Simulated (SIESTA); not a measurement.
# A series of single points on PbO2

System: PbO2 (Fm-3m, 3 atoms in the cell).
Method: Kohn-Sham DFT of a periodic cell, PBEsol, PseudoDojo 0.4 standard, converted to PSML, no spin polarisation (SIESTA 5.4.2).

The 7 runs differ only in the geometry, by an even scaling of the cell at fixed fractional positions. The structure derives from a Materials Project entry.

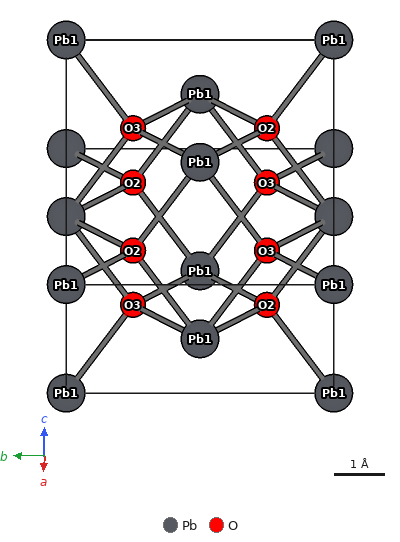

Figure 1. The structure of run 4 (ball-and-stick view of the cell 4 times as large as that of the calculation, set on its symmetry axes, seen at an oblique angle; atoms are numbered from 1 in the order of the input). An atom can appear more than once, as a periodic image.

### Input of run 4
```
SystemName                      PbO2
SystemLabel                     PbO2
NumberOfSpecies                 2
NumberOfAtoms                   3
%block ChemicalSpeciesLabel
  1  82 Pb
  2   8 O
%endblock ChemicalSpeciesLabel

LatticeConstant                 1.0 Ang
%block LatticeVectors
     0.0000000000     2.7019920000     2.7019920000
     2.7019920000     0.0000000000     2.7019920000
     2.7019920000     2.7019920000     0.0000000000
%endblock LatticeVectors
AtomicCoordinatesFormat         Fractional
%block AtomicCoordinatesAndAtomicSpecies
     0.0000000000     0.0000000000     0.0000000000  1  Pb
     0.7500000000     0.7500000000     0.7500000000  2  O
     0.2500000000     0.2500000000     0.2500000000  2  O
%endblock AtomicCoordinatesAndAtomicSpecies

%block kgrid.MonkhorstPack
    9   0   0  0.0
    0   9   0  0.0
    0   0   9  0.0
%endblock kgrid.MonkhorstPack
XC.Functional                   GGA
XC.Authors                      PBEsol
PAO.BasisSize                   DZP
PAO.EnergyShift                 0.003 Ry
Mesh.Cutoff                     800 Ry
OccupationFunction              FD
ElectronicTemperature           0.05 eV
MaxSCFIterations                120
SCF.MustConverge                false
SCF.Mixer.Method                Pulay
SCF.Mixer.Weight                0.25
SCF.Mixer.History               8
SCF.DM.Tolerance                5.0e-05
SCF.H.Tolerance                 1.0e-03 eV
WriteForces                     true
Charge.Mulliken                 end
%block PAO.Basis
  Pb 4
  n=6 0 2
    6.155 0.000
  n=6 1 2
    8.826 0.000
  n=5 2 2
    4.164 0.000
  n=6 2 1
    8.826
%endblock PAO.Basis
```

Command:
```bash
siesta < PbO2.fdf > PbO2.out 2>&1
```

Lattice vectors (Å) and fractional positions of run 4:
```
   0.000000    2.701992    2.701992
   2.701992    0.000000    2.701992
   2.701992    2.701992    0.000000
Pb  0.000000  0.000000  0.000000
O   0.750000  0.750000  0.750000
O   0.250000  0.250000  0.250000
```

Run 5 differs from it as follows:
```diff
-     0.0000000000     2.7019920000     2.7019920000
-     2.7019920000     0.0000000000     2.7019920000
-     2.7019920000     2.7019920000     0.0000000000
+     0.0000000000     2.7198865082     2.7198865082
+     2.7198865082     0.0000000000     2.7198865082
+     2.7198865082     2.7198865082     0.0000000000
```

### Results, with one run withheld

```tsv
run	volume per atom (Å³)	free energy per atom, from the lowest run given (meV)	pressure (GPa)
1	12.362	17.77	9.18
2	12.625	5.98	5.25
3	12.888	0.36	1.73
4	13.151	0.00	−1.24
5	13.414	?	?
6	13.677	12.84	−6.27
7	13.940	24.90	−8.43
```

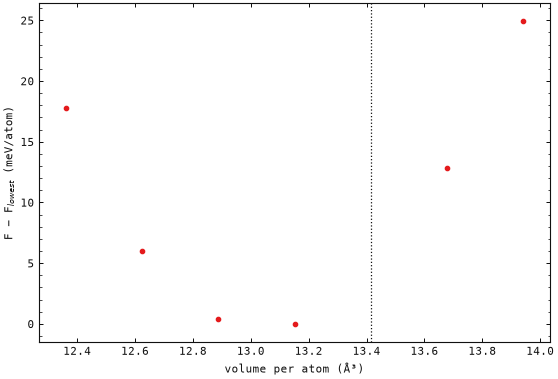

Figure 2. Free energy per atom of the runs given; the dotted line marks run 5.

What should run 5 give?

A cubic polynomial in V^(−2/3) (the Birch–Murnaghan form), fitted to the 6 runs given, misses them by at most 0.03 meV per atom. With x = V^(−2/3) − 0.18006 Å⁻², it reads F = −0.36148 − 408.48 x + 4.1777e+05 x² + 1.7863e+06 x³ (meV per atom). At run 5 it gives 4.37 meV per atom, and the run itself gives 4.38. The slope of the fit gives a pressure −dF/dV of −3.96 GPa there, and the run prints −3.99 GPa. The fit has its minimum at 13.035 Å³ per atom, where V d²F/dV² gives 150 GPa: the bulk modulus at this level, since symmetry fixes the shape and the positions.

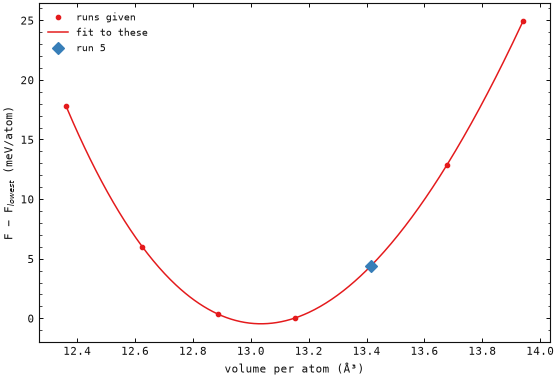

Figure 3. The fit and the withheld run.

### Some lines of the output (run 5)
```
[...]
outcell: Cell volume (Ang**3)        :     40.2423
stepf: Fermi-Dirac step function
siesta: Etot    =     -2802.290676
siesta: FreeEng =     -2802.291480
        iscf     Eharris(eV)        E_KS(eV)     FreeEng(eV)     dDmax    Ef(eV) dHmax(eV)
siesta: E_KS(eV) =            -2806.3859
siesta: E_KS - E_eggbox =     -2806.3859
siesta: Etot    =     -2806.385939
siesta: FreeEng =     -2806.392234
siesta:         Fermi =      -6.686288
siesta: Cell volume =         40.242258 Ang**3
    Orbital volume contribution        =           2.104486 eV
```

Notes: Points of doubt noted for this run: mulliken charges mean little with such far-reaching orbitals. Spin–orbit coupling is left out, which matters for Pb. With a small basis of atomic orbitals these values can differ much from converged plane-wave results.

Time and hardware: 7 timed runs behind this (PBEsol single point; inputs of 3 atoms) took 53 to 69 s of wall time each (median 64 s), on one thread of Arm Neoverse V1. The hosts were shared with other jobs.
